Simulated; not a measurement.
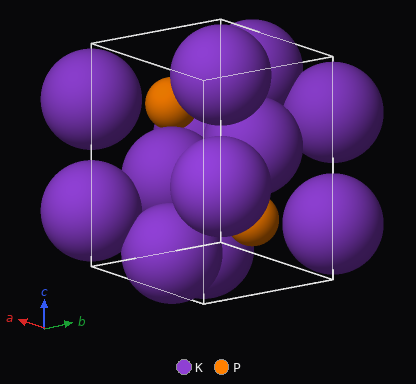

The crystal in a space-filling representation, seen from a general direction. The edges of the conventional unit cell are marked.

- The solid is K3P.
- Its lattice is primitive hexagonal, its space group P6_3/mmc (No. 194).
- Cell content 6 K, 2 P; Z = 2.
- About every P there are eleven K.

The structure comes from a structure listed in the Materials Project. Earlier steps of the study may have refined or changed the cell and positions. A calculation with the program used it as input.

The PBEsol phonon run behind this took 3.9 min of wall time on 2 threads of AMD EPYC 7R13 (Zen 3), with a peak memory of 2 GiB. The host was shared, so the time is rough. The program was a development build.
